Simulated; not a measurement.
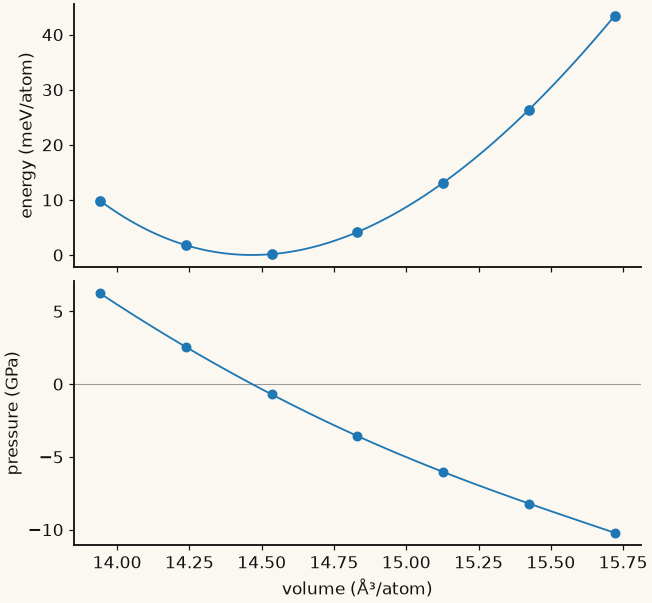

Method: plane-wave DFT, collinear spins; energies at scaled volumes of the given cell, shape and fractions fixed, counted from the fit's minimum, third-order Birch-Murnaghan fit. Level: PBE, collinear spin.

k mesh 7×7×7; occupations Fermi–Dirac; smearing width 0.05 eV; potentials built-in PAW; wave cutoff 420 eV; density cutoff 1680 eV.

Cell as given: a = 5.011 Å, b = 5.011 Å, c = 5.011 Å, α = 60.00°, β = 60.00°, γ = 60.00°; 6 atoms.

**Figure.** Energy and pressure against volume for ZrFe₂, space group Fd-3m (No. 227).

A third-order Birch–Murnaghan fit gives V0 = 14.47 Å³/atom, B0 = 153 GPa and B′ = 5.5. The energy is 9.84 meV/atom at volume 13.94 Å³/atom and 43.44 meV/atom at 15.72 Å³/atom; the lowest computed point is at volume 14.53 Å³/atom (0.14 meV/atom), in a single well. The pressure falls from 6.23 GPa at volume 13.94 Å³/atom to −10.22 GPa at 15.72 Å³/atom, and changes sign near 14.47 Å³/atom.

The PBE equation of state behind this (6 atoms in its input) took 63 s of wall time on 2 threads of Intel Xeon Platinum 8488C (Sapphire Rapids). The host was shared, so the time is rough. The program was a development build.
